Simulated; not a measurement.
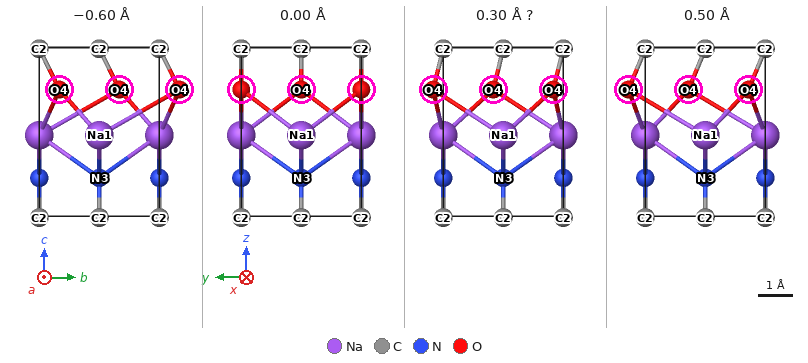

A crystal of NaCNO (Cm): O4 (one in each cell of 4 atoms) is moved along Cartesian [0 1 0], all else fixed. A ball-and-stick model of the conventional cell (2 times the calculation's cell), seen along the a axis. The ringed atoms are those of the scanned coordinate.  Lengths and directions refer to the drawn axes.

Theory: DFT PBE+D3(BJ), scalar-relativistic, plane waves, PAW. Settings: plane-wave cutoff 420 eV; k-point mesh 8 × 8 × 6; occupations gaussian; smearing width 0.05 eV; no spin polarisation. Energies (free energies at the smearing named) are counted from the relaxed crystal.

| displacement (Å) | E − E(ref) (meV/cell) |
| --- | --- |
| −0.60 | 1032 |
| −0.20 | 79 |
| 0.00 | 0 |
| 0.10 | 19 |
| 0.30 | ? |
| 0.40 | 386 |
| 0.50 | 663 |

Question: One row is withheld. What is its energy?

Answer: A straight line between the two neighbours gives 264 meV/cell. A cubic through the four nearest rows (0.00, 0.10, 0.40, 0.50) gives, with Lagrange weights, (−0.2000)(0) + (0.5000)(19) + (1.0000)(386) + (−0.3000)(663) = 197 meV/cell. The calculation gives 196 meV/cell, so the cubic is 1 meV/cell too high and the straight line 68 meV/cell too high, as the curve bends upwards here.

The whole profile:

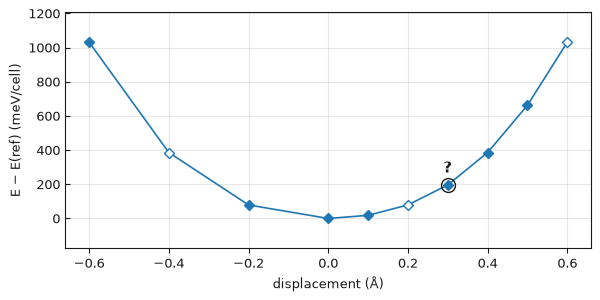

Cost: 7 of the runs behind this (PBE+D3(BJ) single point; inputs of 4 atoms) needed 14 to 24 s of wall time each (median 15 s), on one thread of Arm Neoverse V2. Launch command: `dft run input.yaml --threads 1 --pin off --max-ram 2560MiB --backend cpu --events-out ev --progress --plain --runs-dir out`. The hosts were shared, so the times are rough. The program was a development build.
